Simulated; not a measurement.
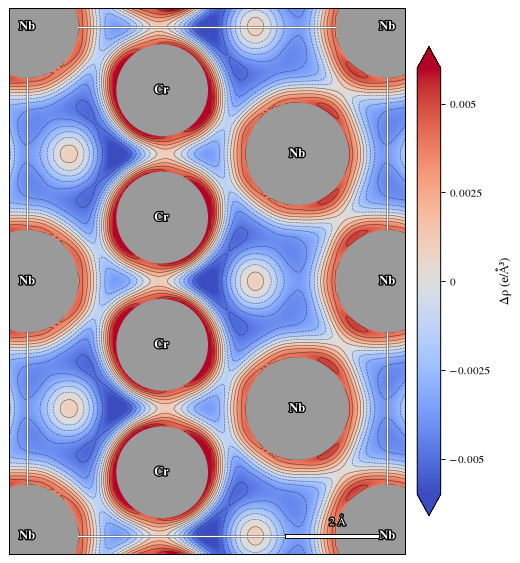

NbCr2: difference of two self-consistent densities at the same geometry, ρ(LDA) − ρ(PBE), on the (101) plane of the conventional cell. Grey discs cover the cores, where the PAW densities can't be compared. Cores are masked to 1.0 Å (Nb) and 0.9 Å (Cr).

Space group Fd-3m; spin-polarised.

Both runs: unnamed code, scalar-relativistic, plane waves and PAW, same cutoff, k-points and PAW files (made with PBE).

```xyz
24
Lattice="6.9740 0.0000 0.0000 0.0000 6.9740 0.0000 0.0000 0.0000 6.9740" Properties=species:S:1:pos:R:3 pbc="T T T"
Nb    3.4870    0.0000    0.0000
Nb    0.0000    3.4870    0.0000
Nb    0.0000    0.0000    3.4870
Nb    3.4870    3.4870    3.4870
Nb    5.2305    1.7435    1.7435
Nb    1.7435    5.2305    1.7435
Nb    1.7435    1.7435    5.2305
Nb    5.2305    5.2305    5.2305
Cr    0.8718    0.8718    0.8718
Cr    4.3588    4.3588    0.8718
Cr    4.3588    0.8718    4.3588
Cr    0.8718    4.3588    4.3588
Cr    0.8718    2.6153    2.6153
Cr    4.3588    6.1022    2.6153
Cr    4.3588    2.6153    6.1022
Cr    0.8718    6.1022    6.1022
Cr    2.6153    2.6153    0.8718
Cr    6.1022    6.1022    0.8718
Cr    6.1022    2.6153    4.3588
Cr    2.6153    6.1022    4.3588
Cr    2.6153    0.8718    2.6153
Cr    6.1022    4.3588    2.6153
Cr    6.1022    0.8718    6.1022
Cr    2.6153    4.3588    6.1022
```

Q: How does the change of level move the electrons?

A: Against PBE, and outside the masked cores, the largest gain lies at the edge of the masked core of Cr, and the largest loss, 0.007 e/Å³, lies 1.5 Å from a chromium nucleus.
- Bader charges are Nb +0.66 and Cr −0.33 e with PBE and Nb +0.60 and Cr −0.30 e with LDA. Among metals such charges hang on how the charge between the atoms is shared out.
- At this volume the pressure is −3 GPa with PBE and −16 GPa with LDA.

Run times: 47 s (LDA) and 54 s (base cell), on 2 threads of Arm Neoverse N1, with other jobs on the host.
